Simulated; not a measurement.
```
Bi
1.0
     3.54745    0.00000    0.00000
     0.00000    3.54745    0.00000
     0.00000    0.00000    3.54745
Bi
2
Direct
  0.00000 0.00000 0.00000
  0.50000 0.50000 0.50000
```

Space group Im-3m; a cell that goes back to a database of computed crystals (as listed there, or changed since), not necessarily the ambient phase; computed pressure about 41 GPa in this cell; computed without spin polarisation.

These are results of an electronic-structure code, DFT PBE, scalar-relativistic, plane waves, PAW, not measurements.

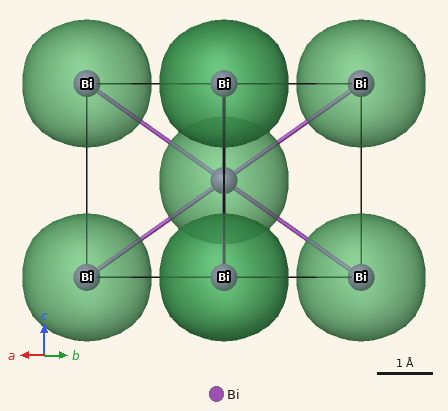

Bi. Isosurface of the valence electron density at 0.4 e/Å³ (green), seen along [110]. Sticks mark near contacts.

Core electrons are frozen (PAW), and the valence fields are smoothed inside the atomic spheres.

> How is the density connected at this value?

At this value the density breaks into separate islands; it holds about 80 % of the electrons treated as valence (semicore included). It bridges none of the near contacts. It is pinched off along the shortest Bi–Bi (3.07 Å) contacts. On the grid the lowest density along these lines, outside the cores, is 0.27 e/Å³ (Bi–Bi, 3.07 Å).

> Does the calculation make it a metal, or give it a gap?

It is gapless in this calculation (a metal or semimetal).

Timing: the PBE cell relaxation behind this took 14 s of wall time on one thread of Intel Xeon Platinum 8175M (Skylake/Cascade Lake), with a peak memory of 0.43 GiB. Command: `dft run input.yaml --threads 1 --pin off --max-ram 2560MiB --backend cpu --events-out ev --progress --plain --runs-dir out`. The host was shared, and the program was a development build.
